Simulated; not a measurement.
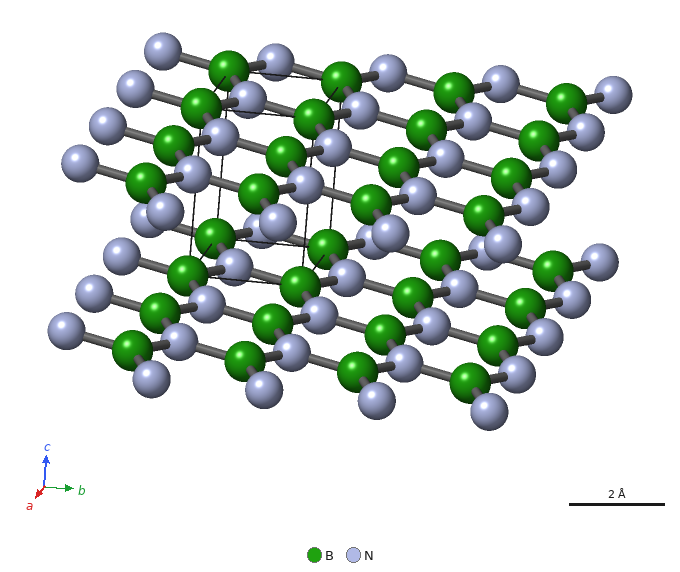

**Figure 1.** The input geometry (ball-and-stick view of the cell of the calculation, repeated 3 × 3 × 1, seen slightly off an axis; bonded neighbours outside the cell are drawn too).

Band-structure calculation, with input and output: BN (part 1 of 2)

System: BN (2 atoms in the cell).
Method: DFT, HSE06, plane waves, PAW, no spin polarisation (unnamed code).

The structure derives from a Materials Project entry. The geometry comes from this level: r2scan-rvv10 (a point of a series of strains). It belongs to a series of runs on one base structure; here: biaxial_xy strain +2.1%.

## Output
```
Warning: 1 symmetry operations that the atoms keep within the bar at which the run's group was sought (crystal.symmetry.tolerance 1.0e-5, or twice it) were not taken beside the 1 unitary ones that the detection took (of a slab, those that keep its plane). If the more symmetric cell is meant, write the vectors of crystal.lattice to more decimals, or, with the positions in fractional coordinates, give it by lengths and angles (which lays the cell in the standard orientation, to which the deck's other Cartesian keys then refer), with the lengths that are meant to be equal typed equal, the angles likewise, and each angle that the symmetry fixes typed at its exact value (of a frozen-density pass: in the run whose state it reads). The detection then takes those 1 too, where the atoms keep them as a group. The lattice (crystal.lattice as typed, or as saved on a frozen-density pass laid at its state's geometry) misses each of them by more than the tolerance, the farthest off changing a squared length by the fraction 5.9e-5. The run does not impose them: its cell is that one, or, where this deck is also told that its lattice was moved onto its group, that cell laid onto the operations that were taken. If the cell is strained on purpose, what lies past the tolerance is rightly left out.
Warning: output.stress: scf.convergence.dr2_threshold = 1e-7 eV (the SCF's general default) is looser than the 2e-10 eV advised for a printed stress (1e-10 eV for each atom of the cell: 2). What an SCF threshold leaves in a stress goes as its square root, and in the free energy as the threshold itself, and one threshold admits the most on a small cell: of the crystals measured, under no hybrid functional and no lock of the moments, on runs that ended without the residual-converged pass, on stresses that held no estimate of that error, the worst erred by over 100 MPa in a component at 1e-7 eV an atom and by under 5 at 1e-10. Set scf.convergence.dr2_threshold to 2e-10 eV or tighter. The threshold is an SCF's pass mark: one that does not reach it within its budget of iterations ends unconverged, or closes short of it on a stop that the run arms, and scf.convergence.dr2_threshold's page says what that costs each kind of run
Warning: output.stress: scf.exx.energy_threshold = 1e-6 eV is looser than the 2e-8 eV advised for a stress under a hybrid functional (1e-8 eV for each atom of the cell: 2). Every SCF of the exchange loop can meet its threshold on dr2 while the loop round them stops early: no threshold on dr2 bounds what that leaves in the stress. Set scf.exx.energy_threshold to 2e-8 eV or tighter. The threshold is the loop's pass mark: a loop that does not reach it within its budget of cycles ends unconverged, and scf.exx.energy_threshold's page has the law
scf.n_extra_bands = 4 over 4 filled bands (N_el = 8.0): the run solves 8 bands
Engine: dft, aarch64-unknown-linux-gnu
Pseudopotentials: kind: paw
Pseudopotential: B, paw, valence charge 3, recommended cutoff 420 eV (normal), B.paw
Pseudopotential: N, paw, valence charge 5, recommended cutoff 420 eV (normal), N.paw
Functional definition: HSE06
  parameter a = 0.25
  parameter omega = 0.11/bohr
  exchange = pbe_x - a*pbe_x_sr(omega) + a*exact_x_sr(omega)
  correlation = pbe_c
davidson cushion auto → on  (no smearing: the cushion is to keep the highest requested band from converging to the state above it; pin scf.eigensolver.cushion to override)
Crystal: 2 atoms, lattice volume = 18.346 Å³
Basis set: ecut = 420 eV, 359 PW (Γ), exchange–correlation on 36×36×48 points (8 copies of the dense FFT grid, shifted against one another)
Bands: 8, of which v1, the nominal top of the filled ones, is band 4 counted from 1 (3 counted from 0)
Symmetry: 1 space group operations
Space group: P1 (ITA 1), of the structure as read, at distance tolerance 2.6e-5 Å
k-points: 260 of 512 (time reversal used)
Non-local potential: B, projectors of the file, l = 0: 2, l = 1: 2, l = 2: 1
Non-local potential: N, projectors of the file, l = 0: 2, l = 1: 2, l = 2: 1
PAW form: soft (Blöchl's): semilocal exchange-correlation on the pseudo side does not see the compensation charge
PAW frozen core: B, regenerated for the run's functional, and the local potential with it (the file was generated under x = pbe(κ = 0.804, μ = 0.2195149727645171), c = pbe(β = 0.06672455060314922))
PAW frozen core: N, regenerated for the run's functional, and the local potential with it (the file was generated under x = pbe(κ = 0.804, μ = 0.2195149727645171), c = pbe(β = 0.06672455060314922))
PAW one-centre angular grid: B, 110 points (default); XC on 64 Gauss nodes
PAW one-centre angular grid: N, 110 points (default); XC on 64 Gauss nodes
Initial density: superposition of atomic densities (neutral atoms: chi_scale 0, normalization atom), corrected by the library's trained network
Initial wavefunctions: pseudopotential atomic-orbital guess
Functional: x = pbe(κ = 0.804, μ = 0.2195149727645171), c = pbe(β = 0.06672455060314922), warm-up for x = pbe(κ = 0.804, μ = 0.2195149727645171) + 0.25 (exact − pbe) at short range (hse, ω = 0.20786987370883472 Å⁻¹), c = pbe(β = 0.06672455060314922); HSE06 as pw.x's `hse` composes it (authors' and Libxc's form: `xc: wpbeh`)
SCF iter   1: F=—  HF=-542.368898 eV  |F-HF|=—  |Δ(HF+E_count)|=         —  Δρ=2.22e-3  dr2=3.93e-4  ethr=1.77e-3  ⟨swp⟩=2.0  Hψ=16252  notcnv=0
preconditioner: auto → none  [insulator: Δε(μ)=4.011 eV  Ē_g=18.156 eV  n_scr=2 (ndim 8)  ℏωp=24.5 eV  f_vac=0.000]
SCF iter   2: F=-542.369521 eV  HF=-542.369351 eV  |F-HF|=1.69e-4  |Δ(HF+E_count)|=   4.53e-4  Δρ=9.36e-4  dr2=5.59e-5  ethr=4.92e-6  ⟨swp⟩=3.0  Hψ=6016  notcnv=0
SCF 1 stopped early in 2 iterations: F = -542.369521 eV  dr2 = 5.59e-5
  greatest PAW one-centre occupation: 0.791 electrons in one spin orbital (limit 2), on the N atom at site 1 (counted from 0), in its partial waves of l = 0
Initial density: handed on by an earlier stage of this run
Initial wavefunctions: those handed on with the density
Functional: x = pbe(κ = 0.804, μ = 0.2195149727645171) + 0.25 (exact − pbe) at short range (hse, ω = 0.20786987370883472 Å⁻¹), c = pbe(β = 0.06672455060314922); HSE06 as pw.x's `hse` composes it (authors' and Libxc's form: `xc: wpbeh`)
Exchange kernel: α = 0.2500, screened, ω = 0.2079 Å⁻¹, Wigner–Seitz truncation, v(0) = 1045.7095 eV·Å³, q-mesh 8×8×8, nearest image of the exchange supercell L = 20.41 Å, pair-density grid 12×12×18, without the augmentation charges, whose exchange is taken in its separable form by FFT convolution over the k-point mesh (sized by the pseudopotential files, 15×15×24 at the most), smooth part of the exact exchange by density-matrix convolution
Frozen-core exchange: fock
SCF iter   1: F=—  HF=-542.453361 eV  |F-HF|=—  |Δ(HF+E_count)|=         —  Δρ=8.04e-3  dr2=8.19e-3  ethr=6.99e-6  ⟨swp⟩=6.0  Hψ=10703  notcnv=0
preconditioner: auto → none  [insulator: Δε(μ)=5.277 eV  Ē_g=20.516 eV  n_scr=2 (ndim 8)  ℏωp=24.5 eV  f_vac=0.000]
SCF iter   2: F=—  HF=-542.450640 eV  |F-HF|=—  |Δ(HF+E_count)|=   2.72e-3  Δρ=3.84e-3  dr2=1.39e-3  ethr=6.99e-6  ⟨swp⟩=3.0  Hψ=7235  notcnv=0
SCF iter   3: F=—  HF=-542.453481 eV  |F-HF|=—  |Δ(HF+E_count)|=   2.84e-3  Δρ=1.94e-3  dr2=6.23e-4  ethr=6.99e-6  ⟨swp⟩=3.0  Hψ=5888  notcnv=0
iter 4 solved again at ethr=6.82e-8 eV; its pass at ethr=6.99e-6 eV (dr2=5.46e-6 eV) is discarded
SCF iter   4: F=—  HF=-542.453291 eV  |F-HF|=—  |Δ(HF+E_count)|=   1.90e-4  Δρ=2.47e-4  dr2=1.69e-5  ethr=6.82e-8  ⟨swp⟩=3.0  Hψ=11749  notcnv=0
SCF iter   5: F=—  HF=-542.453346 eV  |F-HF|=—  |Δ(HF+E_count)|=   5.49e-5  Δρ=2.93e-4  dr2=1.42e-5  ethr=6.82e-8  ⟨swp⟩=3.3  Hψ=6579  notcnv=0
SCF iter   6: F=-542.453343 eV  HF=-542.453342 eV  |F-HF|=1.33e-6  |Δ(HF+E_count)|=   4.00e-6  Δρ=2.33e-5  dr2=4.78e-7  ethr=6.82e-8  ⟨swp⟩=2.9  Hψ=5589  notcnv=0
SCF 2 stopped early in 6 iterations: F = -542.453343 eV  dr2 = 4.78e-7
  Residual-converged pass: ⟨swp⟩=3.3  Hψ=5285  notcnv=0  max |occ|·‖R‖ = 6.7e-6 eV (tolerance 6.7e-6 eV)  dr2=4.78e-7  dr2_onsite=3.31e-9  max |Δocc| = 0.0e0
  greatest PAW one-centre occupation: 0.793 electrons in one spin orbital (limit 2), on the N atom at site 1 (counted from 0), in its partial waves of l = 0
hybrid outer 1: dexx = +3.309e-3 eV, tail = 6.57e-6 eV
Exchange kernel: α = 0.2500, screened, ω = 0.2079 Å⁻¹, Wigner–Seitz truncation, v(0) = 1045.7095 eV·Å³, q-mesh 8×8×8, nearest image of the exchange supercell L = 20.41 Å, pair-density grid 12×12×18, without the augmentation charges, whose exchange is taken in its separable form by FFT convolution over the k-point mesh (sized by the pseudopotential files, 15×15×24 at the most), smooth part of the exact exchange by density-matrix convolution
Frozen-core exchange: fock
SCF iter   1: F=—  HF=-542.453389 eV  |F-HF|=—  |Δ(HF+E_count)|=         —  Δρ=4.77e-5  dr2=2.62e-7  ethr=4.11e-7  ⟨swp⟩=3.0  Hψ=5627  notcnv=0
preconditioner: auto → none  [insulator: Δε(μ)=5.282 eV  Ē_g=20.514 eV  n_scr=2 (ndim 8)  ℏωp=24.5 eV  f_vac=0.000]
SCF iter   2: F=—  HF=-542.453389 eV  |F-HF|=—  |Δ(HF+E_count)|=   7.07e-8  Δρ=1.26e-5  dr2=2.34e-8  ethr=2.95e-9  ⟨swp⟩=3.0  Hψ=6714  notcnv=0
SCF iter   3: F=—  HF=-542.453389 eV  |F-HF|=—  |Δ(HF+E_count)|=   7.43e-8  Δρ=5.48e-6  dr2=3.66e-9  ethr=7.19e-11  ⟨swp⟩=3.6  Hψ=7452  notcnv=0  defer=29
SCF iter   4: F=-542.453389 eV  HF=-542.453389 eV  |F-HF|=6.10e-11  |Δ(HF+E_count)|=   1.10e-9  Δρ=8.93e-7  dr2=2.06e-10  ethr=4.24e-11  ⟨swp⟩=2.2  Hψ=5249  notcnv=0
SCF 3 converged in 4 iterations: F = -542.453389 eV  dr2 = 2.06e-10
  Residual-converged pass: ⟨swp⟩=3.0  Hψ=5200  notcnv=0  max |occ|·‖R‖ = 3.4e-7 eV (tolerance 4.4e-7 eV)  dr2=2.08e-10  dr2_onsite=1.63e-11  max |Δocc| = 0.0e0
```

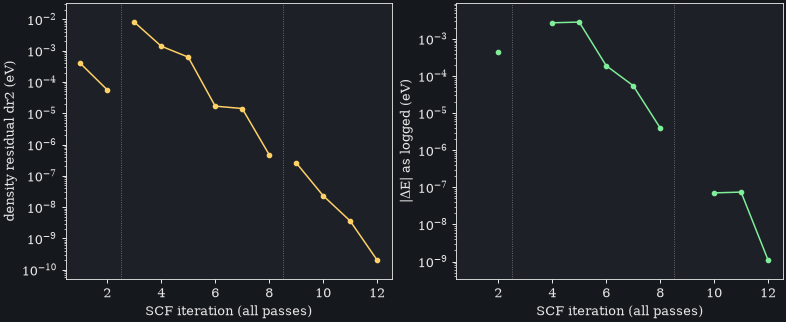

**Figure 2.** Convergence of the self-consistent field: density residual dr2 and size of the energy change against the SCF iteration. The run starts with a semilocal functional; after that each stretch between dotted lines is one SCF of the hybrid functional between two exact rebuilds of the exchange operator by the outer loop. Early passes are stopped at a loose threshold. The passes take 2, 6 and 4 iterations.

```
hybrid outer 2: dexx = +9.979e-8 eV, tail = 2.18e-9 eV, Δε = 1.88e-3 eV (about 3.79e-5 eV left of the loop's levels), ΔF = 2.54e-4 eV/Å (tail 6.61e-5)
the search or the solves at the SCF's close seem to have found levels that the self-consistency loop had missed (the run counts 3). By its estimate they hold under 1e-12 electrons; where the run keeps them, the occupations were computed again with them
NSCF: frozen V_eff on 11 k-points
hybrid SCF converged: 2 outer / 10 inner (+2 warm-up), last move |dexx| = 9.98e-8 eV, tail = 2.18e-9 eV
Stability not checked: this state was not tested for a lower state beside it, because the functional holds exact exchange (a hybrid, or Hartree-Fock), whose exchange loop this test does not read (fock_operator; see scf.lower_state_search)
Free energy (F): -542.453389 eV
Frozen-core exchange: fock
Harris-Foulkes:  -542.453389 eV  (|F-HF|=6.10e-11)
Internal energy: -542.453389 eV  (E = F + TS)
E sigma→0 (E₀):  -542.453389 eV
Fermi energy:    3.851479 eV
--- Per-component energies (eV) ---
  E_band       = -31.135021
  E_kinetic    = 180.671579
  E_local      = -330.141338  (includes V_loc(G=0)·N_el)
  E_nonlocal   = 56.216647
  E_hartree    = 105.234256
  E_xc         = -74.109481
  E_vxc        = -91.028181  (∫ρ·V_xc dr)
  E_exx        = -19.145820  (= α·E_x^exact, valence–valence)
  E_paw        = -204.832819  (= ΣΔE_a)
  E_vpaw       = -19.030727  (= ΣTr[D̂ρ^β])
  E_aug_tail   = 0.000102  (compensation charges beyond the density's cutoff)
  E_ewald      = -256.311811
  E_core_change = -0.034703  (= ΣΔE_core)
  E_smearing   = -0.000000  (= −TS)
  E_closure    = -0.000000  (closes the sum)
  Σ components = -542.453389   (vs F -542.453389, Δ=0.00e0)
--- Forces (eV/Å), atoms counted from 1 ---
  atom   1  B      0.00272702    -0.00156764     0.00780643
  atom   2  N     -0.00272703     0.00156495    -0.00780309
  max |Σ_I F_I| component: 3.33e-6 eV/Å
--- Stress (GPa, compression-positive) ---
      -23.095039      -0.200330       2.463500
       -0.200328     -23.324261      -1.428643
        2.463540      -1.428698       2.634251
  P = ⅓ Tr σ = -14.5950 GPa (-145.950 kbar)
--- Band table (eV; the first three rows and the last of 260) ---
  k-point 0: bands = ["-15.4479", "-0.2215", "2.2279", "2.2279", "10.3464", "16.7779", "16.7782", "18.5341"]
  k-point 1: bands = ["-15.3977", "-0.6828", "2.2231", "2.2236", "11.1197", "16.7611", "16.7628", "18.3441"]
  k-point 2: bands = ["-15.2721", "-1.6404", "2.2116", "2.2131", "12.9261", "16.7201", "16.7257", "17.9639"]
  k-point 259: bands = ["-12.0488", "-5.6312", "-0.7120", "2.4956", "9.1335", "14.6250", "19.7084", "23.4401"]
```

Cost: the HSE06 single point behind this (2 atoms in its input) took 89 s of wall time on 4 threads of Arm Neoverse N1, with a peak memory of 1.4 GiB. Command: `dft run input.yaml --threads 4 --pin off --max-ram 3686MiB --backend cpu --events-out ev --progress --plain --runs-dir out`. The host was shared, so the time is rough. The unnamed code was a development build.
